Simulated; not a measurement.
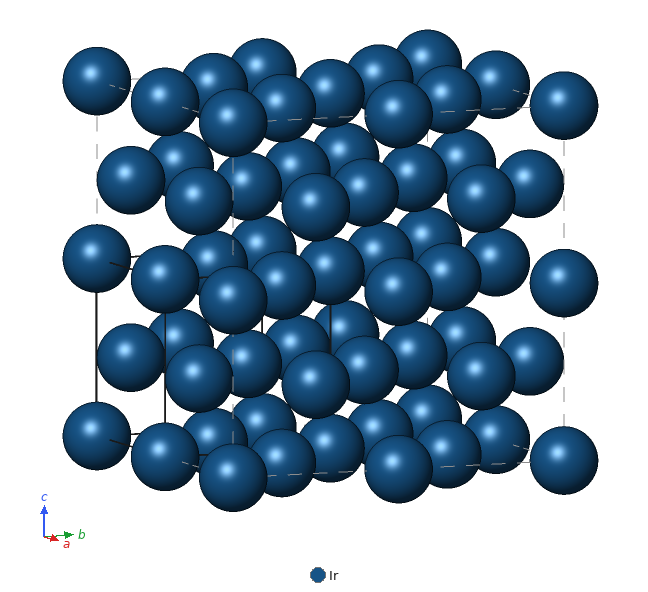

The image is a spheres-only drawing of a crystal, viewed slightly off an axis. A block of 2×2×2 cells is shown, with one conventional unit cell in solid outline.

The element is iridium. It is face-centred cubic, space group Fm-3m (No. 225). Prototype: face-centred cubic (Cu type). The cell holds four atoms. Around each Ir lie twelve Ir in a cuboctahedral arrangement.

Starting structure: a structure as deposited in the Crystallography Open Database. The cell was then strained or its atoms displaced on purpose. It went into a calculation with the program.

At this level of theory the cell isn't at rest (stretched, at -32 GPa), so its distances can differ from those at equilibrium, the more so the softer the solid.

The PBE single point behind this took 3.7 s of wall time on one thread of Intel Xeon Platinum 8259CL (Skylake/Cascade Lake), with a peak memory of 0.37 GiB. The host was shared, so the time is rough. The program was a development build.
